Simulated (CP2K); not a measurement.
## Energy of TiRu along an even scaling of the cell

System: TiRu (Pm-3m, 2 atoms in the cell).
Method: Kohn-Sham DFT of a periodic cell, PBEsol, GTH-PBE with UZH-TZVP basis, no spin polarisation (CP2K 2026.2).

The 6 runs differ only in the geometry, by an even scaling of the cell at fixed fractional positions. The structure derives from an entry of the Crystallography Open Database.

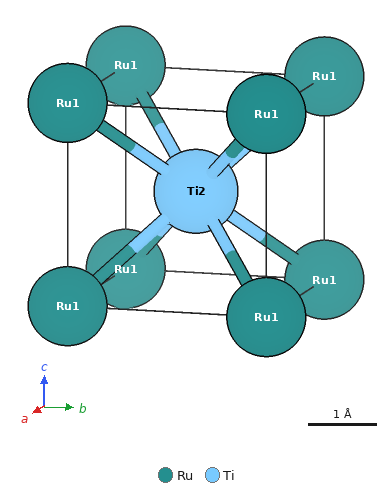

Figure 1. The structure of run 4 (ball-and-stick view of the cell of the calculation, seen slightly off an axis; atoms are numbered from 1 in the order of the input). An atom can appear more than once, as a periodic image.

## Input of run 4
```
&GLOBAL
  PROJECT tiru_eos
  RUN_TYPE ENERGY_FORCE
  PRINT_LEVEL LOW
&END GLOBAL
&FORCE_EVAL
  METHOD QS
  STRESS_TENSOR ANALYTICAL
  &DFT
    BASIS_SET_FILE_NAME BASIS_MOLOPT_UZH
    POTENTIAL_FILE_NAME POTENTIAL_UZH
    WFN_RESTART_FILE_NAME previous-RESTART.kp
    &MGRID
      CUTOFF 450
      REL_CUTOFF 60
      NGRIDS 4
    &END MGRID
    &QS
      METHOD GPW
      EPS_DEFAULT 1.0E-9
    &END QS
    &KPOINTS
      SCHEME MONKHORST-PACK 9 9 9
      GAMMA_CENTERED T
      SYMMETRY T
      SYMMETRY_BACKEND SPGLIB
    &END KPOINTS
    &SCF
      SCF_GUESS RESTART
      EPS_SCF 1.0E-6
      MAX_SCF 100
      ADDED_MOS 16
      CHOLESKY OFF
      EPS_EIGVAL 1.0E-7
      &DIAGONALIZATION ON
        ALGORITHM STANDARD
      &END DIAGONALIZATION
      &MIXING ON
        METHOD BROYDEN_MIXING
        ALPHA 0.4
        BETA 1.5
        NBUFFER 8
      &END MIXING
      &SMEAR ON
        METHOD FERMI_DIRAC
        ELECTRONIC_TEMPERATURE [K] 300.557
      &END SMEAR
    &END SCF
    &XC
      &XC_FUNCTIONAL
        &GGA_X_PBE_SOL
        &END GGA_X_PBE_SOL
        &GGA_C_PBE_SOL
        &END GGA_C_PBE_SOL
      &END XC_FUNCTIONAL
    &END XC
    &PRINT
      &KPOINTS ON
      &END KPOINTS
      &MULLIKEN ON
      &END MULLIKEN
      &MO ON
        ENERGIES T
        OCCUPATION_NUMBERS T
        &EACH
          QS_SCF 0
        &END EACH
        ADD_LAST NUMERIC
      &END MO
    &END PRINT
  &END DFT
  &SUBSYS
    &CELL
      A 3.0873118502 0.0000000000 0.0000000000
      B 0.0000000000 3.0873118502 0.0000000000
      C 0.0000000000 0.0000000000 3.0873118502
      PERIODIC XYZ
    &END CELL
    &COORD
      SCALED
      Ru  0.0000000000 0.0000000000 0.0000000000
      Ti  0.5000000000 0.5000000000 0.5000000000
    &END COORD
    &KIND Ru
      BASIS_SET TZVP-MOLOPT-PBE-GTH-q16
      POTENTIAL GTH-PBE-q16
    &END KIND
    &KIND Ti
      BASIS_SET TZVP-MOLOPT-PBE-GTH-q12
      POTENTIAL GTH-PBE-q12
    &END KIND
    &PRINT
      &ATOMIC_COORDINATES ON
      &END ATOMIC_COORDINATES
      &CELL ON
      &END CELL
    &END PRINT
  &END SUBSYS
  &PRINT
    &FORCES ON
    &END FORCES
    &STRESS_TENSOR ON
    &END STRESS_TENSOR
  &END PRINT
&END FORCE_EVAL
```

Command:
```bash
OMP_NUM_THREADS=1 cp2k.psmp -i tiru_eos.inp -o tiru_eos.out
```

Run 5 differs from it as follows:
```diff
-      A 3.0873118502 0.0000000000 0.0000000000
-      B 0.0000000000 3.0873118502 0.0000000000
-      C 0.0000000000 0.0000000000 3.0873118502
+      A 3.1073598915 0.0000000000 0.0000000000
+      B 0.0000000000 3.1073598915 0.0000000000
+      C 0.0000000000 0.0000000000 3.1073598915
```

## Results, with one run withheld

```tsv
run	volume per atom (Å³)	free energy per atom, from the lowest run given (meV)	pressure (GPa)
1	13.559	25.54	12.87
2	13.848	7.76	6.99
3	14.136	0.00	1.72
4	14.713	10.57	−7.26
5	15.002	?	?
6	15.290	50.16	−14.46
```

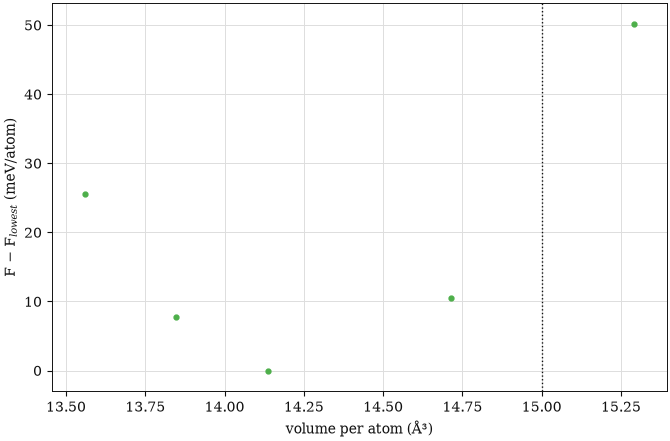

Figure 2. Free energy per atom of the runs given; the dotted line marks run 5.

Fit the runs given and predict run 5.

A cubic polynomial in V^(−2/3) (the Birch–Murnaghan form), fitted to the 5 runs given, misses them by at most 0.02 meV per atom. With x = V^(−2/3) − 0.16984 Å⁻², it reads F = −0.3961 − 646.04 x + 8.1647e+05 x² + 8.5323e+05 x³ (meV per atom). At run 5 it gives 27.15 meV per atom, and the run itself gives 27.12. The slope of the fit gives a pressure −dF/dV of −11.07 GPa there, and the run prints −11.06 GPa. The fit has its minimum at 14.237 Å³ per atom, where V d²F/dV² gives 237 GPa: the bulk modulus at this level, since symmetry fixes the shape and the positions.

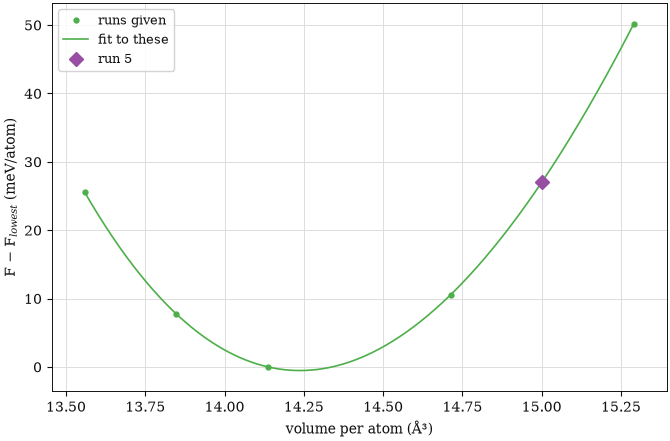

Figure 3. The fit and the withheld run.

## Some lines of the output (run 5)
```
[...]
                        Smear method:                                FERMI_DIRAC
  Step     Update method      Time    Convergence         Total energy    Change
  Fermi energy:                                                 0.54062387089795
  Total energy:                                              -152.12435953739435
  Total energy (extrapolated to T->0):                       -152.12435573391122
 MO| E(Fermi):            0.540624 a.u.         14.711124 eV
 MO| Band gap:            0.077587 a.u.          2.111250 eV
 MO| Band gap:            0.067975 a.u.          1.849702 eV
 MO| Band gap:            0.074789 a.u.          2.035113 eV
 MO| Band gap:            0.081071 a.u.          2.206041 eV
 MO| Band gap:            0.071348 a.u.          1.941485 eV
 MO| Band gap:            0.064370 a.u.          1.751589 eV
 MO| Band gap:            0.053381 a.u.          1.452582 eV
 MO| Band gap:            0.032259 a.u.          0.877801 eV
```

Timing: 6 timed runs behind this (PBEsol single point; inputs of 2 atoms) needed 76 s to 1.7 min of wall time each (median 85 s), on one thread of Intel Xeon Platinum 8375C (Ice Lake). The hosts were shared with other jobs.
